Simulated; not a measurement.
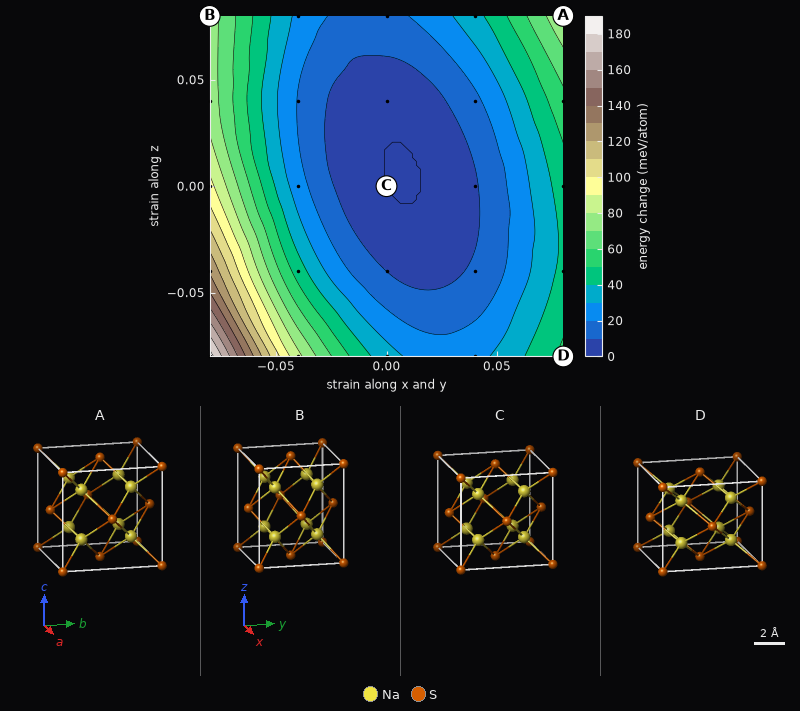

A scan of a crystal of Na2S (Fm-3m): the cell is strained equally along x and y and separately along z, with the atoms kept at their fractional coordinates. x, y and z are the Cartesian axes of the input. The map is interpolated between the computed points (dots). The lettered frames are marked on it. A ball-and-stick model of the conventional cell (4 times the calculation's cell), seen slightly off an axis. Lengths and directions refer to the drawn axes.

Theory: DFT PBE, scalar-relativistic, plane waves, PAW. Set-up: plane-wave cutoff 420 eV; k-point mesh 6 × 6 × 6; occupations gaussian; smearing width 0.05 eV; no spin polarisation. Energies (free energies at the smearing named) are counted from the cell as listed in its source, which wasn't relaxed.

> Describe the energy landscape.

In pairs of (strain along x and y; strain along z): the lowest computed point lies at (0.000, 0.000) (0.0 meV/atom), the highest at (−0.080, −0.080) (184.5 meV/atom). The valley is tilted: raising the in-plane strain is made harder by raising the strain along z (cross term 0.38 of the geometric mean of the two curvatures). Over the ranges scanned the energy rises more along the first axis, the in-plane strain. The pressure runs from −3.8 GPa at (0.080, 0.080) to 13.5 GPa at (−0.080, −0.080). The frames lie at A (0.080, 0.080): 78.4 meV/atom, B (−0.080, 0.080): 74.7 meV/atom, C (0.000, 0.000): 0.0 meV/atom, D (0.080, −0.080): 52.2 meV/atom.

Cost: 25 of the runs behind this (PBE single point; inputs of 3 atoms) took 0.97 to 2.5 s of wall time each (median 1.7 s), on one thread of Arm Neoverse V2. Launch command: `dft run input.yaml --threads 1 --pin off --max-ram 2560MiB --backend cpu --events-out ev --progress --plain --runs-dir out`. The hosts were shared, and the program was a development build.
